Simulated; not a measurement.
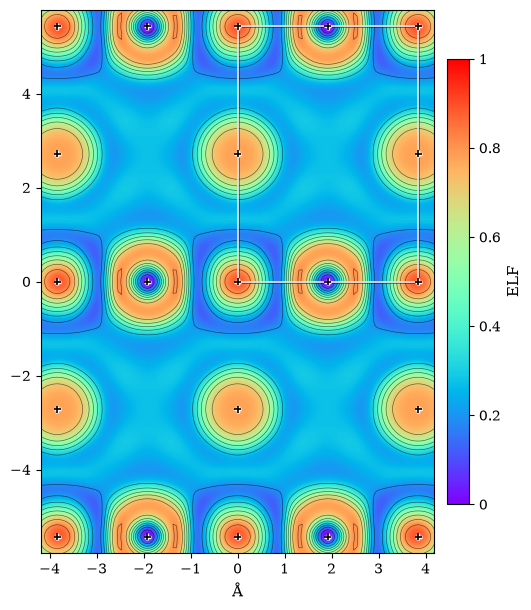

The electron localisation function on a plane through atoms (crosses mark nuclei in the plane).

All numbers below come from DFT PBE, scalar-relativistic, plane waves, PAW.

Candidates:
A. BaOsO3, a = 4.04 Å, b = 4.04 Å, c = 8.08 Å, α = 90.00°, β = 90.00°, γ = 90.00°. Space group Pm-3m; a cell that goes back to a database of computed crystals (as listed there, or changed since), not necessarily the ambient phase; spin-polarised.
B. Fe3RhN, a = 3.84 Å, b = 3.84 Å, c = 3.84 Å, α = 90.00°, β = 90.00°, γ = 90.00°. Space group Pm-3m; a cell that goes back to a database of computed crystals (as listed there, or changed since), not necessarily the ambient phase; spin-polarised.
C. BN, a = 3.62 Å, b = 3.62 Å, c = 3.62 Å, α = 90.00°, β = 90.00°, γ = 90.00°. Space group F-43m; a cell that goes back to a database of computed crystals (as listed there, or changed since), not necessarily the ambient phase.

> Which system is this?

Candidate B: Fe3RhN on the (011̄) plane of the conventional cell, which holds Fe, Rh and N. Fe–N (1.92 Å): the ELF peaks at about 0.80 in the valence shell of N, 0.6 Å from its nucleus, and is about 0.25 at the midpoint: no shared electron pair shows on this line. Fe–Rh (2.71 Å): the ELF is about 0.30 at the midpoint (no shared electron pair shows on this line).

Wall times: PBE single point (5 atoms), 22 s; PBE cell relaxation (2 runs, 2 to 10 atoms), 5 s to 5 min each. They ran on one thread of various AMD EPYC, Arm Neoverse and Intel Xeon processors. Launch command: `dft run input.yaml --threads 1 --pin off --max-ram 2560MiB --backend cpu --events-out ev --progress --plain --runs-dir out`. This isn't a like-for-like benchmark. The hosts were shared, so the times are rough. The program was a development build.
